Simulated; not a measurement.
Take the following structure.

```yaml
crystal:
  lattice:
    - [0.00000, -6.67061, 6.36502]
    - [0.00000, 6.67061, 6.36502]
    - [-7.70256, 0.00000, -6.36502]
  atoms:
    - { symbol: Si, position: [0.36452, 0.19983, 0.74941] }
    - { symbol: Si, position: [0.61417, 0.44949, 0.24872] }
    - { symbol: Si, position: [0.99016, 0.32391, 0.49938] }
    - { symbol: Si, position: [0.48951, 0.82321, 0.49803] }
    - { symbol: Si, position: [0.86329, 0.69640, 0.74723] }
    - { symbol: Si, position: [0.73696, 0.07397, 0.99869] }
    - { symbol: Si, position: [0.24016, 0.57344, 0.99871] }
    - { symbol: Si, position: [0.11537, 0.94819, 0.25124] }
    - { symbol: Si, position: [0.57548, 0.24174, 0.50253] }
    - { symbol: Si, position: [0.82073, 0.49332, 0.99908] }
    - { symbol: Si, position: [0.19863, 0.36686, 0.24970] }
    - { symbol: Si, position: [0.69682, 0.86479, 0.24843] }
    - { symbol: Si, position: [0.07188, 0.73834, 0.49580] }
    - { symbol: Si, position: [0.94760, 0.11593, 0.74772] }
    - { symbol: Si, position: [0.44705, 0.61507, 0.74893] }
    - { symbol: Si, position: [0.32294, 0.99022, 0.99910] }
    - { symbol: Si, position: [0.55125, 0.38647, 0.74941] }
    - { symbol: Si, position: [0.80090, 0.63613, 0.24873] }
    - { symbol: Si, position: [0.17710, 0.51087, 0.49940] }
    - { symbol: Si, position: [0.67643, 0.01014, 0.49800] }
    - { symbol: Si, position: [0.05229, 0.88558, 0.74745] }
    - { symbol: Si, position: [0.92639, 0.26312, 0.99869] }
    - { symbol: Si, position: [0.42688, 0.76015, 0.99870] }
    - { symbol: Si, position: [0.30431, 0.13730, 0.25101] }
    - { symbol: Si, position: [0.75892, 0.42526, 0.49557] }
    - { symbol: Si, position: [0.01047, 0.67770, 0.99911] }
    - { symbol: Si, position: [0.38523, 0.55327, 0.24848] }
    - { symbol: Si, position: [0.88444, 0.05268, 0.24970] }
    - { symbol: Si, position: [0.26247, 0.92863, 0.50276] }
    - { symbol: Si, position: [0.13543, 0.30350, 0.74891] }
    - { symbol: Si, position: [0.63340, 0.80173, 0.74773] }
    - { symbol: Si, position: [0.50720, 0.18002, 0.99908] }
    - { symbol: Cu, position: [0.00000, 0.00000, 0.00000] }
```

Question: What does this file describe?

Answer: Formula: CuSi$_{32}$. All rotations and mirrors are lost; the group is P1. One cell contains 1 Cu, 32 Si, 33 atoms in all. Around each Cu lie twelve Si at 2.53 to 3.01 Å. The bonds build a three-dimensional framework.

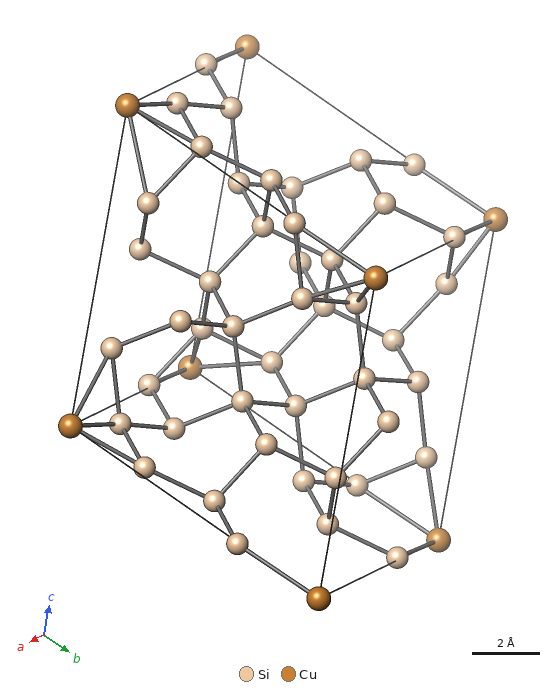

Shown here is a ball-and-stick view of the crystal, taken slightly off an axis. The edges of the simulation cell are marked.

Starting structure: a structure listed in the Materials Project, repeated into a supercell with a point defect put in. Later steps of the study changed the cell or its atoms. An electronic-structure calculation with the program was run on it.

Run time: a run of the PBE path search behind this (33 atoms in its input) took 5.4 min of wall time on 4 threads of Arm Neoverse V2, with a peak memory of 3.1 GiB. The command was `dft run input.yaml --threads 4 --pin off --max-ram 10240MiB --backend cpu --events-out ev --progress --plain --runs-dir out`. The host was shared with other jobs. The program was a development build.
